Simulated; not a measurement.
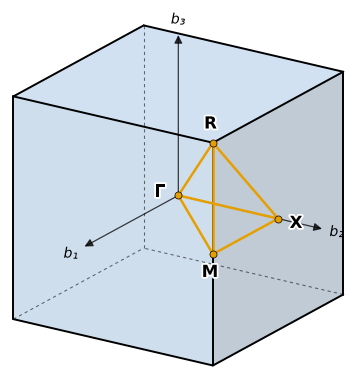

The first Brillouin zone and its special points. Crystal: Bi, the geometry relaxed with the program, DFT r2SCAN, scalar-relativistic, plane waves, PAW; the starting structure was generated, so it need not be a known form of this composition. The drawing is computed from the coordinates (standard cell, symmetry found to 0.002 Å).

Space group Pm-3m (No. 221); a = 3.253 Å, b = 3.253 Å, c = 3.253 Å, α = 90.00°, β = 90.00°, γ = 90.00°.

Labels and path follow the convention of Hinuma et al. (2017), as computed by seekpath; the arrows show the directions of the reciprocal primitive vectors b₁, b₂, b₃, in which coordinates are given; lengths include the factor 2π.

Question: List the special points with their coordinates and distances from Γ.

Answer:
| point | k₁ | k₂ | k₃ | length of k (1/Å) |
| --- | --- | --- | --- | --- |
| Γ | 0 | 0 | 0 | 0.000 |
| R | 1/2 | 1/2 | 1/2 | 1.673 |
| M | 1/2 | 1/2 | 0 | 1.366 |
| X | 0 | 1/2 | 0 | 0.966 |

Question: What is the zone's volume?

Answer: (2π)³ over the primitive cell's volume of 34.43 Å³: 7.2 Å⁻³.

Time and hardware: the r2SCAN cell relaxation behind this took 6.1 s of wall time on 4 threads (processor not recorded). The program was a development build.
